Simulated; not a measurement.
Take the following structure.

```yaml
crystal:
  lattice:
    - [2.95152, 0.00000, 0.00000]
    - [0.00000, 2.95152, 0.00000]
    - [0.00000, 0.00000, 4.34800]
  atoms:
    - { symbol: Si, position: [0.00000, 0.00000, 0.00000] }
    - { symbol: C, position: [0.00000, 0.50000, 0.25000] }
    - { symbol: Si, position: [0.50000, 0.50000, 0.50000] }
    - { symbol: C, position: [0.50000, 0.00000, 0.75000] }
```

### Summarise the structure in words.

The stoichiometry is SiC. It belongs to space group I-4m2 (No. 119) and has a body-centred tetragonal lattice. With Z = 2, the cell contains 2 Si, 2 C. Si bonds to four C in a tetrahedral arrangement at 1.83 Å. The neighbours of C are four Si in a tetrahedral arrangement at 1.83 Å. The bonds build a three-dimensional framework.

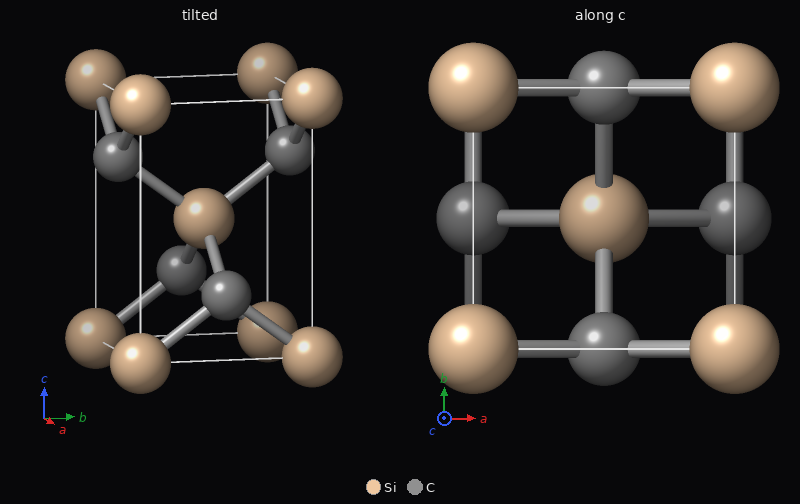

View slightly off an axis and along the c axis, drawn as a ball-and-stick model. The parallelepiped is the conventional unit cell. Colours: silicon light orange, carbon grey.

The cell started as a structure as deposited in the Crystallography Open Database. The cell was then strained or its atoms displaced on purpose. It went into a calculation with the program.

At this level of theory the run's own cell isn't at rest (compressed, at 23 GPa), so its distances can differ from those at equilibrium, the more so the softer the solid.

Cost: the r2SCAN single point behind this (2 atoms in its input) took 11 s of wall time on one thread of Intel Xeon at 2.5 GHz (Skylake/Cascade Lake), with a peak memory of 0.41 GiB. The command was `dft run input.yaml --threads 1 --pin off --max-ram 2560MiB --backend cpu --events-out ev --progress --plain --runs-dir out`. The host was shared, and the program was a development build.
